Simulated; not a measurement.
YGe

The calculation's input:

```
crystal:
  lattice:
    - [2.1412800099, -5.3621999791, 0.0]
    - [2.1412800099, 5.3621999791, 0.0]
    - [0.0, 0.0, 3.95459903]
  atoms:
    - { symbol: "Y", position: [0.13860585, 0.86139415, 0.25] }
    - { symbol: "Y", position: [0.86139415, 0.13860585, 0.75] }
    - { symbol: Ge, position: [0.4016308935, 0.5983691065, 0.25] }
    - { symbol: Ge, position: [0.58438231, 0.41561769, 0.75] }
basis:
  ecutwfc: 420
kpoints:
  mp_grid: { grid: [10, 10, 10] }
hamiltonian:
  xc: pbesol
scf:
  occupations: { method: gaussian, width: 0.1 }
output:
  forces: true
  stress: true
  eigenvalues: true
  write_density: true
  write_potential: true
  elf: true
  volumetric_format: npy
```

Command:

```sh
dft run input.yaml --threads 1 --pin off --max-ram 1331MiB --backend cpu --events-out ev --progress --plain --runs-dir out
```

Below, planes, directions and counts refer to the conventional cell (a = 3.95 Å, b = 4.28 Å, c = 10.72 Å, α = 90.00°, β = 90.00°, γ = 90.00°).

Space group Amm2; a structure from a database of computed crystals, not necessarily the ambient phase; changed on purpose from its base cell (one atom moved); not relaxed (largest force 1.0 eV/Å); computed pressure about −2 GPa in this cell.

These are results of an electronic-structure code, DFT PBEsol, scalar-relativistic, plane waves, PAW, not measurements.

Predict the valence pseudo-density and electron localisation function between the atoms.

Y–Ge (2.97 Å): ρ is about 0.19 e/Å³ halfway; the ELF peaks at about 0.55 in the valence shell of Ge, 1.2 Å from its nucleus, and is about 0.25 at the midpoint: no shared electron pair shows on this line.
Y–Ge (3.21 Å): ρ at the midpoint is about 0.15 e/Å³; the ELF peaks at about 0.55 in the valence shell of Ge, 1.2 Å from its nucleus, and drops to about 0.10 between the two atoms: no localised pair shows between them.

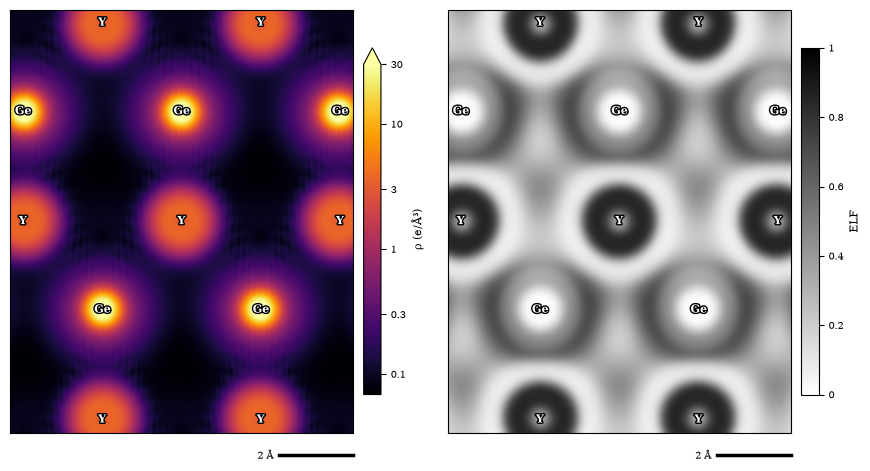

Computed valence pseudo-density and electron localisation function on the (100) plane of the conventional cell, in this order. 

The density is the valence pseudo-density of a PAW calculation; it isn't the true density close to the nuclei.

Timing: the PBEsol single point behind this (4 atoms in its input) needed 1.8 min (wall time) on one thread (processor not recorded). The program was a development build.
